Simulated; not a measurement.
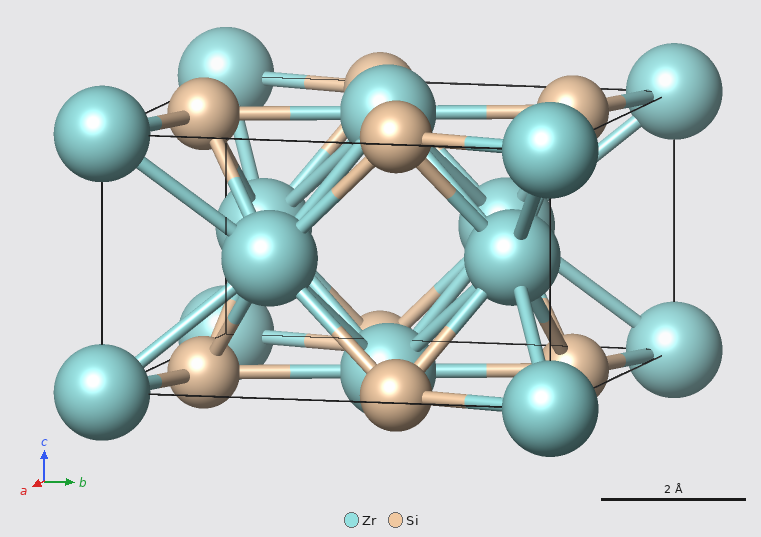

This ball-and-stick model is shown slightly off an axis. The parallelepiped is the conventional unit cell. Cell: a = 6.500 Å, b = 6.500 Å, c = 3.644 Å, α = 90.00°, β = 90.00°, γ = 90.00°.

Formula: Zr3Si2. It takes space group P4/mbm (No. 127) on a primitive tetragonal lattice. There are 10 atoms in the cell: 6 Zr, 4 Si. Counting contacts within bonding distance, the coordination numbers are Zr 11 to 12 (mean 11.3) and Si 9. Not all metal-metal contacts are counted.

The structure comes from a structure listed in the Materials Project. The cell was then strained or its atoms displaced on purpose. The program was used for an electronic-structure calculation on it.

At this level of theory the run's own cell isn't at rest (compressed, at 35 GPa), so its distances can differ from those at equilibrium, the more so the softer the solid.

Time and hardware: the PBEsol single point behind this (10 atoms in its input) took 30 s on 2 threads of Arm Neoverse V1, with a peak memory of 0.7 GiB. The host was shared, and the program was a development build.
